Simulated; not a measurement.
# A series of single points on WC

System: WC (2 atoms in the cell).
Method: DFT PBEsol, scalar-relativistic, plane waves, PAW, no spin polarisation.

The 5 runs differ only in the geometry, by a strain of the cell at fixed fractional positions. Against run 3, the strain is εxx = η and εyy = η. The structure derives from an entry of the Crystallography Open Database.

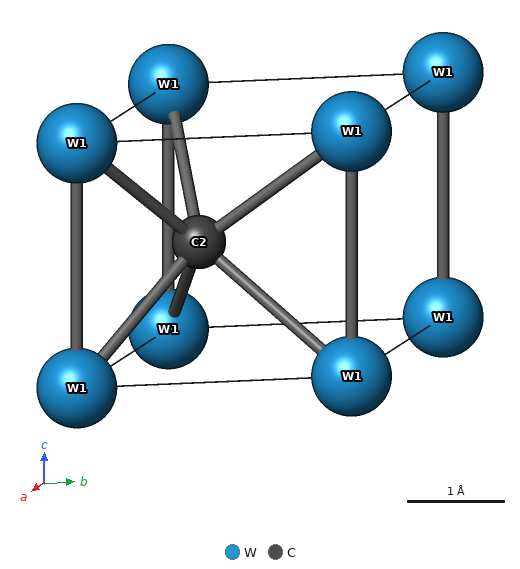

Figure 1. The structure of run 3 (ball-and-stick view of the cell of the calculation, seen slightly off an axis; atoms are numbered from 1 in the order of the input). An atom can appear more than once, as a periodic image.

## Input of run 3
```yaml
crystal:
  lattice:
    - [2.898413667, 0.0, 0.0]
    - [-1.4492068335, 2.5100998663, 0.0]
    - [0.0, 0.0, 2.6014029513]
  atoms:
    - { symbol: W, position: [0.0, 0.0, 0.0] }
    - { symbol: C, position: [0.6666666667, 0.3333333333, 0.5] }
basis:
  ecutwfc: 420
kpoints:
  mp_grid: { grid: [24, 24, 22] }
hamiltonian:
  xc: pbesol
scf:
  occupations: { method: gaussian, width: 0.15 }
output:
  forces: true
  stress: true
  eigenvalues: true
```

Command:
```bash
dft run input.yaml --threads 2 --pin off --max-ram 5120MiB --backend cpu --events-out ev --progress --plain --runs-dir out
```

Run 4 differs from it as follows:
```diff
-    - [2.898413667, 0.0, 0.0]
-    - [-1.4492068335, 2.5100998663, 0.0]
+    - [3.0143502137, 0.0, 0.0]
+    - [-1.5071751068, 2.610503861, 0.0]
```

## Results, with one run withheld

| run | strain parameter η (%) | free energy per atom, from the lowest run given (meV) | pressure (GPa) |
| --- | --- | --- | --- |
| 1 | −8.0000 | 745.74 | 171.62 |
| 2 | −4.0000 | 220.03 | 98.77 |
| 3 | 0.0000 | 0.00 | 47.68 |
| 4 | 4.0000 | ? | ? |
| 5 | 8.0000 | 171.71 | −11.46 |

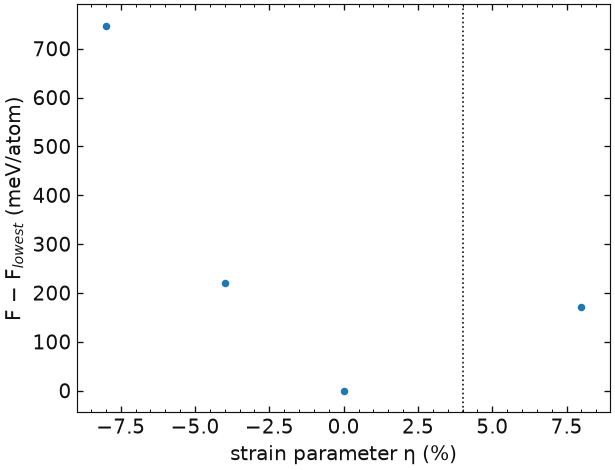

Figure 2. Free energy per atom of the runs given; the dotted line marks run 4.

What should run 4 give?

A quadratic polynomial in the coordinate, fitted to the 4 runs given, misses them by at most 22.20 meV per atom. With x = η + 1.0000, it reads F = 25.916 − 49.952 x + 7.3844 x² (meV per atom). At run 4 it gives −39.23 meV per atom, and the run itself gives 5.00. The fit has its minimum at η = 2.3823 %.

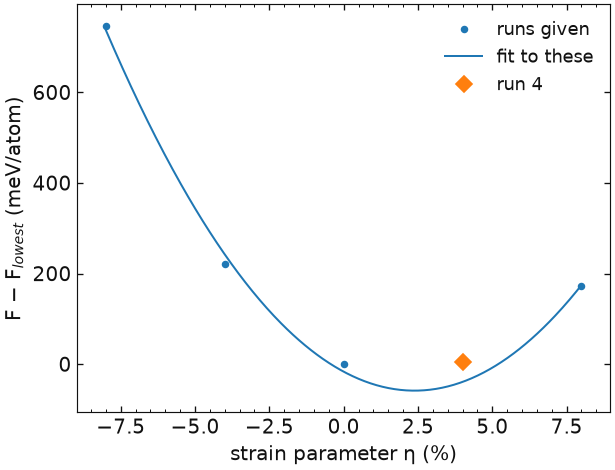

Figure 3. The fit and the withheld run.

## Output, shortened to warnings, some set-up lines, iterations and results (run 4)
```
Basis set: ecut = 420 eV, 393 PW (Γ), exchange–correlation on 48×48×36 points (8 copies of the dense FFT grid, shifted against one another)
Symmetry: 12 space group operations
k-points: 732 of 12672 (time reversal used)
Initial density: superposition of atomic densities (neutral atoms: chi_scale 0, normalization atom), corrected by the library's trained network
[...]
SCF iter   1: F=—  HF=-10503.250236 eV  |F-HF|=—  |Δ(HF+E_count)|=         —  Δρ=1.53e-2  dr2=4.59e-2  ethr=1.77e-3  ⟨swp⟩=5.1  Hψ=46380  notcnv=0
SCF iter   2: F=—  HF=-10503.244042 eV  |F-HF|=—  |Δ(HF+E_count)|=   6.19e-3  Δρ=9.60e-3  dr2=2.02e-2  ethr=2.55e-4  ⟨swp⟩=1.0  Hψ=15372  notcnv=0
SCF iter   3: F=—  HF=-10503.239133 eV  |F-HF|=—  |Δ(HF+E_count)|=   4.91e-3  Δρ=8.53e-4  dr2=7.71e-5  ethr=1.12e-4  ⟨swp⟩=2.3  Hψ=12779  notcnv=0
SCF iter   4: F=—  HF=-10503.239108 eV  |F-HF|=—  |Δ(HF+E_count)|=   2.51e-5  Δρ=2.08e-4  dr2=6.00e-6  ethr=4.28e-7  ⟨swp⟩=2.0  Hψ=15404  notcnv=0
SCF iter   5: F=-10503.239107 eV  HF=-10503.239107 eV  |F-HF|=9.83e-9  |Δ(HF+E_count)|=   1.21e-6  Δρ=2.52e-5  dr2=5.04e-8  ethr=3.34e-8  ⟨swp⟩=2.8  Hψ=14982  notcnv=0
SCF iter   6: F=-10503.239107 eV  HF=-10503.239107 eV  |F-HF|=1.09e-11  |Δ(HF+E_count)|=   1.68e-9  Δρ=3.76e-6  dr2=8.44e-10  ethr=2.80e-10  ⟨swp⟩=3.1  Hψ=36566  notcnv=0
SCF 1 converged in 6 iterations: F = -10503.239107 eV  dr2 = 8.44e-10
SCF converged after 6 iterations
Free energy (F): -10503.239107 eV
Harris-Foulkes:  -10503.239107 eV  (|F-HF|=1.09e-11)
Internal energy: -10503.234341 eV  (E = F + TS)
E sigma→0 (E₀):  -10503.236724 eV
Entropy (-TS):   -0.004766 eV (-2.383 meV/atom)
Fermi energy:    20.905352 eV
--- Per-component energies (eV) ---
  E_band       = -54.937778
  E_kinetic    = 544.757441
  E_local      = -673.870577  (includes V_loc(G=0)·N_el)
  E_nonlocal   = 28.930189
  E_hartree    = 239.970877
  E_xc         = -315.207333
  E_vxc        = -300.926930  (∫ρ·V_xc dr)
  E_paw        = -8531.243159  (= ΣΔE_a)
  E_vpaw       = -133.769139  (= ΣTr[D̂ρ^β])
  E_aug_tail   = -0.000062  (compensation charges beyond the density's cutoff)
  E_ewald      = -1796.814610
  E_core_change = 0.242893  (= ΣΔE_core)
  E_smearing   = -0.004766  (= −TS)
  E_closure    = -0.000000  (closes the sum)
  Σ components = -10503.239107   (vs F -10503.239107, Δ=0.00e0)
--- Forces (eV/Å), atoms counted from 1 ---
  atom   1  W     -0.00000000     0.00000000     0.00000000
  atom   2  C     -0.00000000     0.00000000     0.00000000
  max |Σ_I F_I| component: 5.74e-16 eV/Å
--- Stress (GPa, compression-positive) ---
      -19.345327       0.000000       0.000000
        0.000000     -19.345327       0.000000
        0.000000       0.000000      75.878062
  P = ⅓ Tr σ = 12.3958 GPa (123.958 kbar)
```

Notes: Spin–orbit coupling is left out, which matters for W.

Run times: 5 timed runs behind this (PBEsol single point; inputs of 2 atoms) took 8.4 to 13 s of wall time each (median 9.2 s), on 2 threads of Intel Xeon Platinum 8259CL (Skylake/Cascade Lake). The hosts were shared with other jobs. The program was a development build.
